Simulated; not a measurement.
ZnSe: geometry relaxation (part 2 of 2)

Continued. System: ZnSe (2 atoms in the cell). Method: DFT, PBEsol, plane waves, PAW, no spin polarisation; cutoff 420 eV, 6×6×6 k-mesh, Fermi–Dirac smearing of 0.03 eV. The structure derives from a Materials Project entry.

```
basis re-selected at this cell: Δ(F+E_penalty+E_count) = +2.447e-4 eV, ΔP = -0.000 GPa vs the last step (what re-selecting the basis moved, of the pressure what is left beyond the Pulay correction that the steps carried, after the strain that the cell walked since its last selection, with what the two solves' SCF thresholds leave and, on support functions, any second-order correction that the steps lacked; it is no measure of the basis error at this ecutwfc). This SCF's stress stands 7.45e-3 GPa from its target on what of the cell is left free (relax.cell.stress_tol is 5.00e-2 GPa) and its largest allowed force component is 7.05e-17 eV/Å (relax.f_tol is 1.00e-2 eV/Å): within both
SCF converged after 6 iterations
Free energy (F): -8706.448679 eV
Harris-Foulkes:  -8706.448679 eV  (|F-HF|=1.82e-12)
Internal energy: -8706.448679 eV  (E = F + TS)
E sigma→0 (E₀):  -8706.448679 eV
Fermi energy:    7.531852 eV
--- Per-component energies (eV) ---
  E_band       = -380.534672
  E_kinetic    = 250.446055
  E_local      = -4367.924495  (includes V_loc(G=0)·N_el)
  E_nonlocal   = 22.610358
  E_hartree    = 2021.706665
  E_xc         = -239.167720
  E_vxc        = -150.832374  (∫ρ·V_xc dr)
  E_paw        = -3658.755685  (= ΣΔE_a)
  E_vpaw       = -178.246632  (= ΣTr[D̂ρ^β])
  E_aug_tail   = -0.000927  (compensation charges beyond the density's cutoff)
  E_ewald      = -2737.168735
  E_core_change = 1.805805  (= ΣΔE_core)
  E_smearing   = -0.000000  (= −TS)
  E_closure    = 0.000000  (closes the sum)
  Σ components = -8706.448679   (vs F -8706.448679, Δ=0.00e0)
--- Forces (eV/Å), atoms counted from 1 ---
  atom   1  Zn     0.00000000     0.00000000     0.00000000
  atom   2  Se     0.00000000    -0.00000000    -0.00000000
  max |Σ_I F_I| component: 9.02e-17 eV/Å
--- Stress (GPa, compression-positive) ---
        0.007449       0.000000       0.000000
        0.000000       0.007449       0.000000
        0.000000       0.000000       0.007449
  P = ⅓ Tr σ = 0.0074 GPa (0.074 kbar)
--- Band table (eV; the first three rows and the last of 16) ---
  k-point 0: bands = ["-40.0469", "-40.0469", "-40.0469", "-40.0421", "-40.0421", "-6.5067", "0.2716", "0.2716", "0.2716", "0.6593", "0.6593", "6.8974", "6.8974", "6.8974", "8.1333", "12.6338", "12.6338", "12.6338"]
  k-point 1: bands = ["-40.0469", "-40.0469", "-40.0469", "-40.0421", "-40.0421", "-6.3247", "0.2842", "0.2994", "0.2994", "0.6573", "0.6573", "4.9354", "6.6338", "6.6338", "9.4153", "12.6997", "13.0473", "13.0473"]
  k-point 2: bands = ["-40.0469", "-40.0468", "-40.0468", "-40.0421", "-40.0421", "-5.9144", "0.3459", "0.3459", "0.4343", "0.6659", "0.6659", "2.7319", "6.1901", "6.1901", "9.5175", "13.3123", "13.3123", "14.4079"]
  k-point 15: bands = ["-40.0470", "-40.0467", "-40.0465", "-40.0421", "-40.0419", "-5.3933", "0.3633", "0.4984", "0.5725", "0.6736", "0.9424", "2.0751", "4.1692", "4.2287", "11.2280", "11.6843", "15.1241", "15.4434"]
--- Relaxed structure (3 steps of the walk, 3 accepted, 1 SCFs on fresh bases) ---
  F+E_penalty+E_count = -8706.44867918 eV   max|allowed force component| = 7.055e-17 eV/Å   (the final SCF, on the basis selected at the relaxed cell)
  cell:  # Å, volume = 44.7086 Å³
    - [1.070028126908074e-33, 2.8170012815296315, 2.8170012815296315]
    - [2.8170012815296315, 2.1910099741451035e-33, 2.8170012815296315]
    - [2.8170012815296315, 2.8170012815296315, 2.547686016447795e-33]
  atoms:
    - { symbol: Zn, position: [5.2802658869422085e-34, -5.230685925562469e-34, -4.175341033336595e-34] }
    - { symbol: Se, position: [0.7499999999999998, 0.7499999999999998, 0.7499999999999998] }
```

**File v_z.tsv**
```
# z_ang	v_es[eV]	v_tot[eV]
# format = dft-planar-average/11
# xc	pbesol
# density_cutoff_ev	1680
# datasets	Zn=:simpson_from_first_knot:soft:shift=-765113	Se=:simpson_from_first_knot:soft:shift=-935943
# lattice	0.000000000	2.817001282	2.817001282
# lattice	2.817001282	0.000000000	2.817001282
# lattice	2.817001282	2.817001282	0.000000000
# sites	2
# site	30	-0.000000000	0.000000000	0.000000000
# site	34	4.225501922	4.225501922	4.225501922
0.000000	4.429203e-1	-1.130044e1
0.147550	1.604044e0	-9.642592e0
0.295099	2.813775e0	-7.784864e0
0.442649	4.031276e0	-5.798527e0
0.590199	5.316586e0	-3.673408e0
0.737748	6.642353e0	-1.524199e0
0.885298	7.952136e0	4.679504e-1
1.032848	9.106466e0	2.043748e0
1.180397	9.906142e0	3.022127e0
1.327947	1.029006e1	3.471916e0
1.475497	1.040728e1	3.565490e0
1.623047	1.030130e1	3.291959e0
1.770596	9.866626e0	2.558613e0
1.918146	9.007562e0	1.297015e0
2.065696	7.890612e0	-3.049207e-1
2.213245	6.842164e0	-1.884204e0
2.360795	6.030746e0	-3.256483e0
2.508345	5.412046e0	-4.450027e0
2.655894	4.900433e0	-5.520852e0
2.803444	4.348881e0	-6.574905e0
2.950994	3.542502e0	-7.782672e0
3.098543	2.500979e0	-9.142019e0
3.246093	1.412673e0	-1.050738e1
3.393643	4.382129e-1	-1.169700e1
3.541192	-2.990997e-1	-1.254410e1
3.688742	-6.306174e-1	-1.285959e1
3.836292	-3.848083e-1	-1.245375e1
```

**Trajectory as extended XYZ (Å, eV, eV/Å), 4 frames, from step=1 to step=4**
```
2
Lattice="0.0000 2.8324 2.8324 2.8324 0.0000 2.8324 2.8324 2.8324 0.0000" Properties=species:S:1:pos:R:3:forces:R:3 step=1 energy=-8706.44631 pressure_GPa=-1.02
Zn    0.0000    0.0000    0.0000    0.0000   0.0000   0.0000
Se    4.2487    4.2487    4.2487    0.0000   0.0000   0.0000
2
Lattice="0.0000 2.8209 2.8209 2.8209 0.0000 2.8209 2.8209 2.8209 0.0000" Properties=species:S:1:pos:R:3:forces:R:3 step=2 energy=-8706.44872 pressure_GPa=-0.26
Zn    0.0000    0.0000    0.0000    0.0000   0.0000   0.0000
Se    4.2313    4.2313    4.2313    0.0000   0.0000   0.0000
2
Lattice="0.0000 2.8170 2.8170 2.8170 0.0000 2.8170 2.8170 2.8170 0.0000" Properties=species:S:1:pos:R:3:forces:R:3 step=3 energy=-8706.44892 pressure_GPa=0.01
Zn    0.0000    0.0000    0.0000    0.0000   0.0000   0.0000
Se    4.2255    4.2255    4.2255    0.0000   0.0000   0.0000
2
Lattice="0.0000 2.8170 2.8170 2.8170 0.0000 2.8170 2.8170 2.8170 0.0000" Properties=species:S:1:pos:R:3:forces:R:3 step=4 energy=-8706.44868 pressure_GPa=0.01
Zn    0.0000    0.0000    0.0000    0.0000   0.0000   0.0000
Se    4.2255    4.2255    4.2255    0.0000   0.0000   0.0000
```

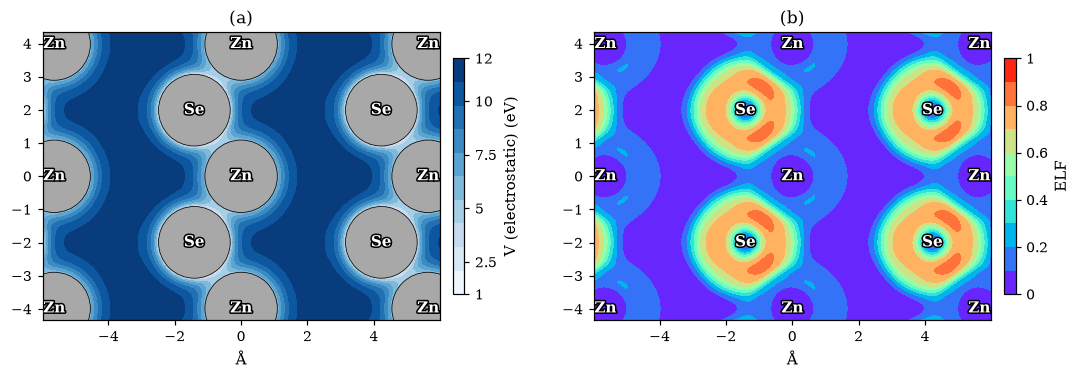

*(a) electrostatic potential energy of an electron; (b) ELF on the (101) plane of the conventional cell. Grey discs, where drawn, cover atomic cores.*

The section cuts through Zn and Se sites. Zn–Se (2.44 Å): the ELF is about 0.60 at the midpoint. Outside the cores the potential energy rises away from the atoms and is highest about 2.4 Å from the nearest atoms; outside the discs it spans about 10 eV, and its zero is arbitrary. In a PAW calculation such maps are meaningful between the atoms, not at the nuclei.

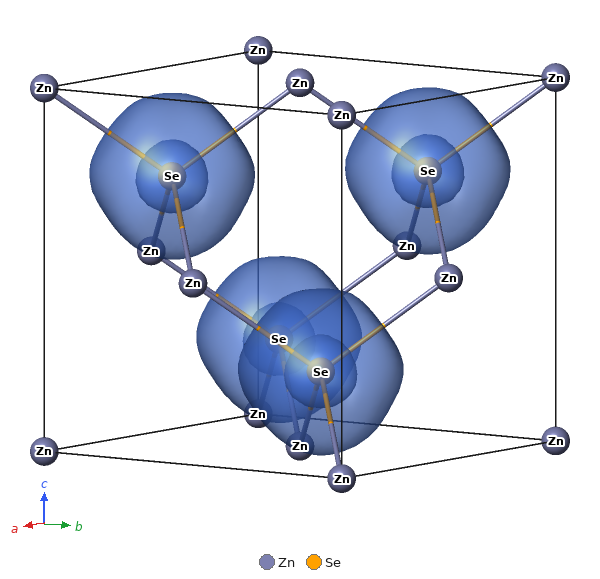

*Isosurface of the ELF at 0.65 (blue), seen at an oblique angle. Only the valence region is drawn (cores and ρ < 0.01 e/Å³ removed). Sticks mark near contacts. The outline is the cell set on symmetry axes.*

Profiles from the grid: Zn–Se (2.44 Å): the ELF is about 0.60 at the midpoint.

The run was set up as follows.

**The input**
```yaml
crystal:
  lattice:
    - [0.0, 2.8324425407, 2.8324425407]
    - [2.8324425407, 0.0, 2.8324425407]
    - [2.8324425407, 2.8324425407, 0.0]
  atoms:
    - { symbol: Zn, position: [0.0, 0.0, 0.0] }
    - { symbol: Se, position: [0.75, 0.75, 0.75] }
kpoints:
  mp_grid: { grid: [6, 6, 6] }
hamiltonian:
  xc: pbesol
scf:
  occupations: { method: fermi_dirac, width: 0.03 }
relax:
  f_tol: 0.01
  cell: {}
  max_steps: 120
output:
  write_density: true
  write_potential: true
  elf: true
  volumetric_format: npy
```

Run as:
```bash
dft run input.yaml --threads 2 --pin off --max-ram 2211MiB --backend cpu --events-out ev --progress --plain --runs-dir out
```

**Key numbers**

| quantity | value |
| --- | --- |
| outcome | converged |
| space group (tolerance 0.01 Å) | F-43m (216) |
| electrons treated | 28 |
| free energy | −8706.4487 eV |
| Fermi energy | 7.532 eV |
| gap on the k-point mesh | 1.24 eV |
| pressure | 0.01 GPa |
| final volume | 44.71 Å³ |
| largest force (length of the vector) at the end | under 0.001 eV/Å |
| final cell | a = 3.984 Å, b = 3.984 Å, c = 3.984 Å, α = 60.00°, β = 60.00°, γ = 60.00° |
| hardware | 2 threads of Intel Xeon (Granite Rapids), 32 GiB of memory available, shared host |
| wall time | 2.6 s (CPU time 4.8 s) |
| peak memory | 0.39 GiB |
